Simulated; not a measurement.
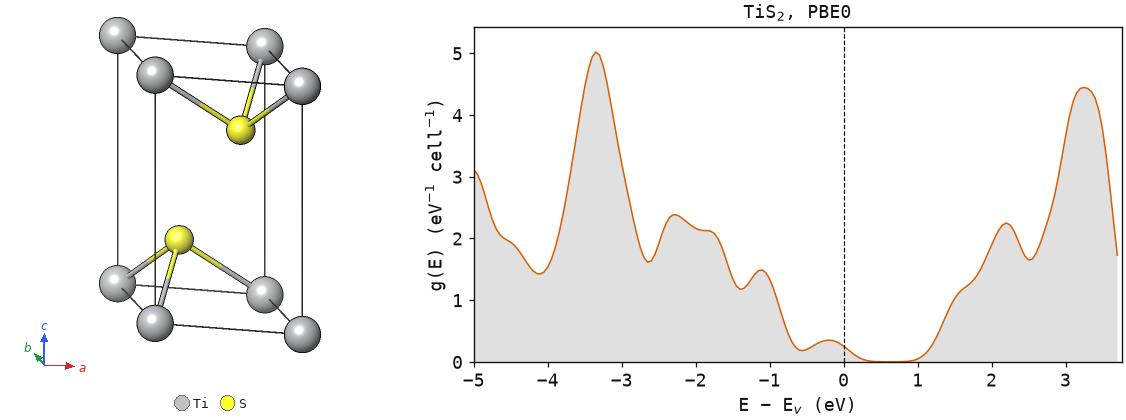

Write a caption that states what the plot shows.

Density of states of TiS$_{2}$, space group P-3m1, 3 atoms in the cell, beside the structure. Method: DFT, PBE0, plane waves, PAW, no spin polarisation, 6×6×4 k mesh, 420 eV cutoff. Energies are counted from the top of the valence band. The curve is built from the levels of the k mesh with Gaussians 0.4 eV wide, which also blur the band edges.

There is a gap; over the k points computed it is 1.25 eV (indirect; the smallest direct gap is 1.79 eV). Within the window shown, the tallest peak of the filled states lies 3.3 eV under the valence-band top, at about 5 states per eV and cell.

Timing: the PBE0 single point behind this (3 atoms in its input) took 45 s of wall time on 2 threads (processor not recorded). The program was a development build.
